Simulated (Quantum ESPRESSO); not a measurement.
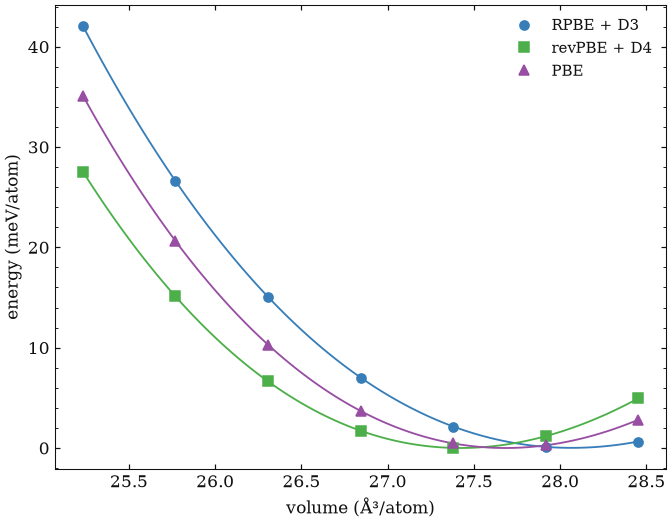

Figure. Energy against volume, with one curve for each functional, for Sr₃SnO (space group Pm-3m).

Settings that differ: RPBE + D3: density cutoff 4570 eV, wave cutoff 1140 eV, potentials PseudoDojo-0.4.1-SR-PBE-standard; revPBE + D4: density cutoff 4570 eV, wave cutoff 1140 eV, potentials PseudoDojo-0.4.1-SR-PBE-standard; PBE: density cutoff 6530 eV, wave cutoff 816 eV, potentials SSSP-1.3-efficiency-PBE.

The fitted equilibrium volumes, smallest first, are revPBE + D4 27.421, PBE 27.682, RPBE + D3 28.066 Å³/atom. The fitted bulk moduli, smallest first, are RPBE + D3 38.9, revPBE + D4 43.6, PBE 44.1 GPa.

Computed with Quantum ESPRESSO 7.5: plane-wave DFT, no spin polarisation; energies at scaled volumes of the given cell, shape and fractions fixed, counted from the fit's minimum, third-order Birch-Murnaghan fit. All runs: no spin polarisation.

k mesh 5×5×5; occupations Fermi–Dirac; smearing width 0.05 eV.

Caveats: potentials made for another functional (RPBE + D3, revPBE + D4).

Time and hardware: 17 timed runs behind this (inputs of 5 atoms) took 52 s to 11 min of wall time each (median 79 s), on one thread of Arm Neoverse V1 or Arm Neoverse V2. The hosts were shared with other jobs.
